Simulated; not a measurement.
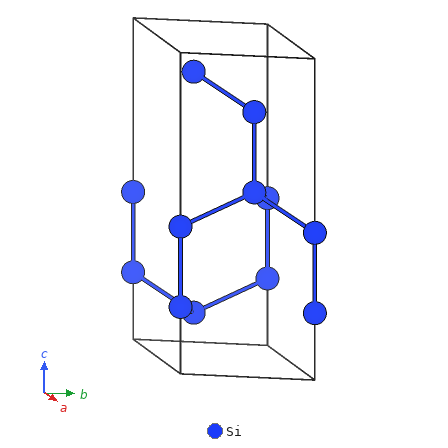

System: Si, space group Fd-3m (No. 227). The picture shows the cell.

Structure:
```xyz
6
Lattice="2.7155 -2.7155 0.0000 2.7155 0.0000 -2.7155 5.4309 5.4309 5.4309" Properties=species:S:1:pos:R:3 pbc="T T T"
Si    6.5622    1.1313    1.1313
Si    3.8467   -1.5842    1.1313
Si    6.5622    3.8467    3.8467
Si    7.9199    2.4890    2.4890
Si    7.9199   -0.2265   -0.2265
Si    2.4890   -0.2265   -0.2265
```

Computed with an electronic-structure code: rigid slide of a crystal across a plane by tilting cell vector c, one fault a cell, unrelaxed, by plane-wave density functional theory with PAW datasets, free energies less that of the undisturbed cell; scalar-relativistic. Level: LDA, no spin polarisation.

```json
{"setting": "wave cutoff", "value": "420 eV"}
{"setting": "k mesh", "value": "8×8×3"}
{"setting": "occupations", "value": "Gaussian"}
{"setting": "smearing width", "value": "0.05 eV"}
{"setting": "k shift", "value": "(0, 0, 0) (mesh steps)"}
{"setting": "start", "value": "as given"}
{"setting": "height of the cut", "value": "0 (fraction of cell vector c)"}
{"setting": "slip vector", "value": "(1, 1) (multiples of cell vectors a and b)"}
```

Describe the result: the fault energy, shear traction and gap on the k mesh against slip. The slip takes the values 0.0000, 0.0833, 0.1667, 0.2500, 0.3333, 0.4167, 0.5000, 0.5833, 0.6667, 0.7500, 0.8333, 0.9167.

The highest fault energy among the points, a lower bound to the barrier to rigid slip along this vector, is 2050 mJ/m² at slip 0.333; a local minimum of 1550 mJ/m² at slip 0.5 lies on this line, which needn't make it a metastable fault. The shear traction goes from 0.00 GPa at slip 0.0000 to −7.30 GPa at 0.9167, not monotonically, with a high of 14.35 GPa at 0.1667 and a low of −12.41 GPa at 0.8333. The gap on the k mesh is closed at 11 of the 12 points and is largest, 0.589 eV, at 0.0000. The spacing at cut is 2.35 Å.

```csv
slip (fraction of the slip vector),fault energy (mJ/m²),shear traction (GPa),gap on the k mesh (eV)
0.0000,0.0,0.00,0.589
0.0833,211.2,7.82,0.000
0.1667,849.6,14.35,0.000
0.2500,1666.6,12.81,0.000
0.3333,2053.3,0.04,0.000
0.4167,1811.6,-5.90,0.000
0.5000,1548.7,-2.23,0.000
0.5833,1557.1,1.86,0.000
0.6667,1635.7,-0.33,0.000
0.7500,1425.9,-9.05,0.000
0.8333,782.3,-12.41,0.000
0.9167,201.4,-7.30,0.000
```

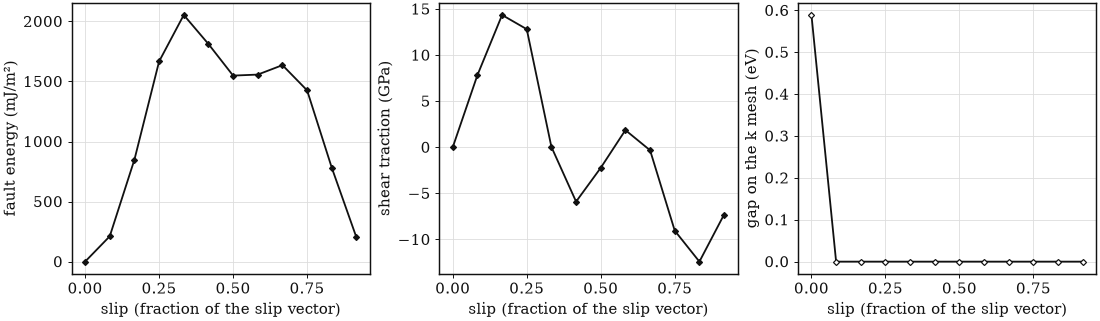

Keep in mind: gap closes along the scan on a mesh chosen for the insulator; odd k mesh can miss points on the zone edge; reference crystal is not relaxed.

Run times: 12 of the runs behind this (LDA single point; inputs of 6 atoms) took 1.4 to 4.2 s of wall time each (median 3 s), on 2 threads of Arm Neoverse V2. Launch command: `dft run input.yaml --threads 2 --pin off --max-ram 5120MiB --backend cpu --events-out ev --progress --plain --runs-dir out`. The hosts were shared, so the times are rough. The program was a development build.
